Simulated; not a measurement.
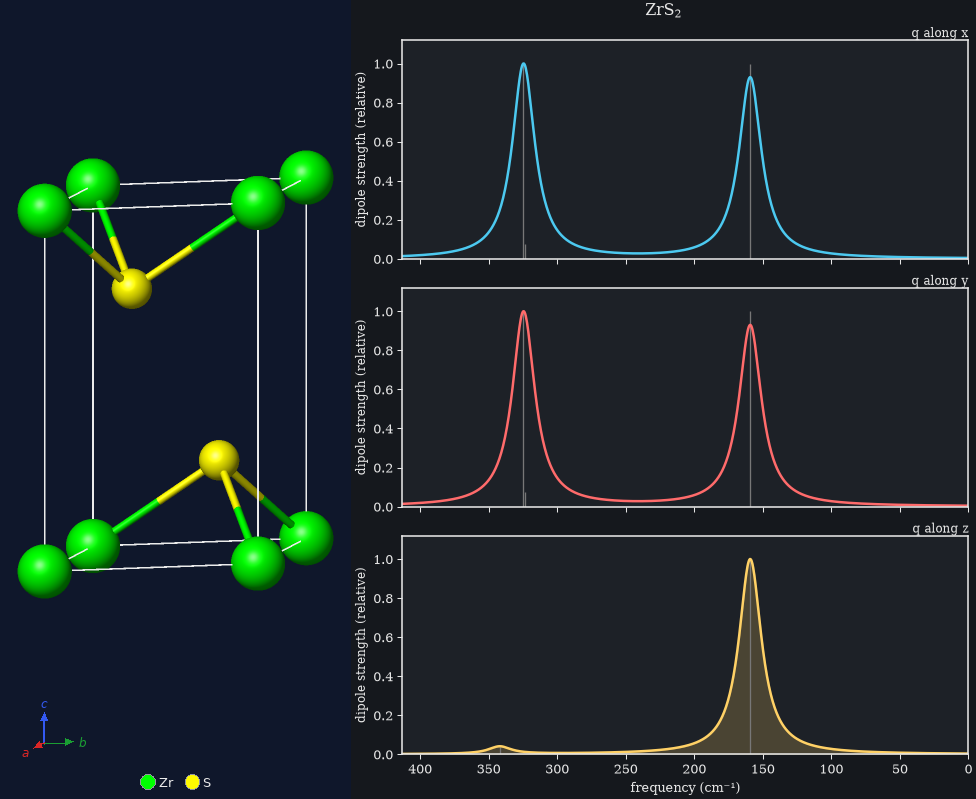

The plot gives the computed polar optical modes, transverse and longitudinal, for each direction of approach to the zone centre for ZrS₂, space group P-3m1 (No. 164). Lines are broadened by Lorentzians of 20 cm⁻¹ full width; each panel is scaled to its strongest line. The conventional cell is drawn beside the plot.

The given structure:
```yaml
crystal:
  lattice:
    - [3.62737, 0.00000, 0.00000]
    - [-1.81369, 3.14140, 0.00000]
    - [0.00000, 0.00000, 5.88676]
  atoms:
    - { symbol: Zr, position: [0.00000, 0.00000, 0.00000] }
    - { symbol: S, position: [0.66667, 0.33333, 0.75316] }
    - { symbol: S, position: [0.33333, 0.66667, 0.24684] }
```

How it was computed, with an electronic-structure code: optical phonons of an insulator on the approach to the zone centre along x, y and z with the field of polar modes, imaginary frequencies are negative, field response on a mesh refined by the program; plane waves with PAW datasets. Level: PBEsol, no spin polarisation.

- wave cutoff: 420 eV
- k mesh: 12×12×6
- occupations: fixed
- pressure: 0 GPa

Q: Where do the polar lines stronger than 2 % of the strongest lie for each direction?

A: Along x the polar lines lie at 159.2, 323.2, 324.6 cm⁻¹; along y the polar lines lie at 159.2, 323.2, 324.6 cm⁻¹; along z the polar lines lie at 159.2, 341.9 cm⁻¹.

The computed values:

```tsv
at	frequency (cm⁻¹)	degeneracy	dipole strength ((D/Å)²/amu)
x	159.2	1	30.1
x	250.0	2	0
x	312.5	1	0
x	323.2	1	2.33
x	324.6	1	30.1
y	159.2	1	30.1
y	250.0	2	0
y	312.5	1	0
y	323.2	1	2.33
y	324.6	1	30.1
z	159.2	2	60.2
z	250.0	2	0
z	312.5	1	0
z	341.9	1	2.33
```

The PBEsol phonon run behind this took 31 min of wall time on one thread of Arm Neoverse V1, with a peak memory of 2.8 GiB. The command was `dft run input.yaml --threads 1 --pin off --max-ram 4096MiB --backend cpu --events-out ev --progress --plain --runs-dir out`. The host was shared with other jobs. The program was a development build.
